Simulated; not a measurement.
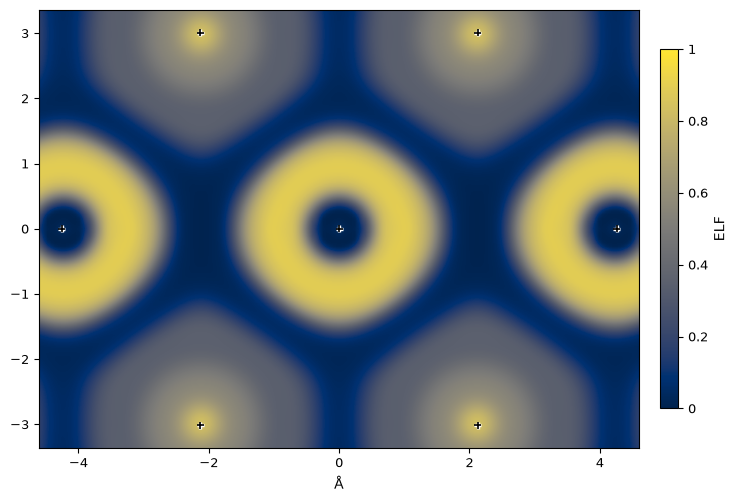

The ELF on a plane through atoms (crosses mark nuclei in the plane).

These are results of DFT r2SCAN, scalar-relativistic, plane waves, PAW, not measurements.

Candidates:
A. SrPb, a = 5.11 Å, b = 12.24 Å, c = 4.67 Å, α = 90.00°, β = 90.00°, γ = 90.00°. Space group Cmcm.
B. CsAu, a = 4.26 Å, b = 4.26 Å, c = 4.26 Å, α = 90.00°, β = 90.00°, γ = 90.00°. Space group Pm-3m.

> Which system is this?

Candidate B: CsAu on the (011̄) plane of the conventional cell, which holds Cs and Au. Cs–Au (3.69 Å): the ELF is about 0.05 at the midpoint; no localised pair shows between them.

Time and hardware: of two timed runs behind this, the shorter needed 8.2 s of wall time and the longer 9.1 min, on one thread of Arm Neoverse V1 or Arm Neoverse V2. Shared hosts; development build.
